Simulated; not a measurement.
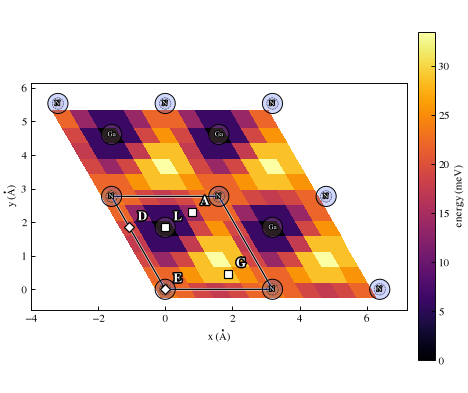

Cu on a GaN(111) slab cut from the F-43m phase, its upper half relaxed before the scan (16 atoms of substrate and one adsorbate in a 2 × 2 cell). 
- Cu is moved over the surface cell at a fixed height above a rigid substrate; the origin of the map has the adsorbate above N9; the height is held at 3.10 Å.
- Places are given modulo a cell vector. The map is drawn in real space over the plane of the surface.
- The scan uses a 6 × 6 grid; 10 points were computed and 26 follow by symmetry.
- Places are given in fractions of the 1 × 1 surface cell.
- Energies are in meV, from the lowest grid point.
- At a fixed height the lowest place need not be the adsorption site.
- Method: DFT PBE+D3(BJ), scalar-relativistic, plane waves, PAW. Settings: cutoff 420 eV, k-mesh 6×6×1, gaussian smearing 0.05 eV, spin-polarised.

Drawn: one coloured cell a grid point, labelled circles for the atoms of the top layer and small ones for the second layer, the outline of one cell of the 2 × 2 shown, lettered points.

Q: Is L the lowest point of the computed grid?

A: Yes. L, at the top site over a surface Ga atom, (2/6, 4/6) of the cell vectors, has the lowest energy of the grid.

Q: What kind of point is each of D, L: minimum, saddle, maximum or slope?

A: D: on a slope; L: minimum. (In these two coordinates alone; a stationary point may lie a little off the grid point.)

Q: Rank the lettered points by energy, lowest first.

A: L (0.0 meV), A (13.8 meV), D (18.9 meV), E (23.5 meV), G (28.7 meV).

PAW datasets: the set soft_1.

Timing: the run behind this (17 atoms in its input) needed 21 min on 4 threads of Arm Neoverse V1. Launch command: `dft run input.yaml --threads 4 --pin off --max-ram 12288MiB --backend cpu --events-out ev --progress --plain --runs-dir out`. The host was shared, and the program was a development build.
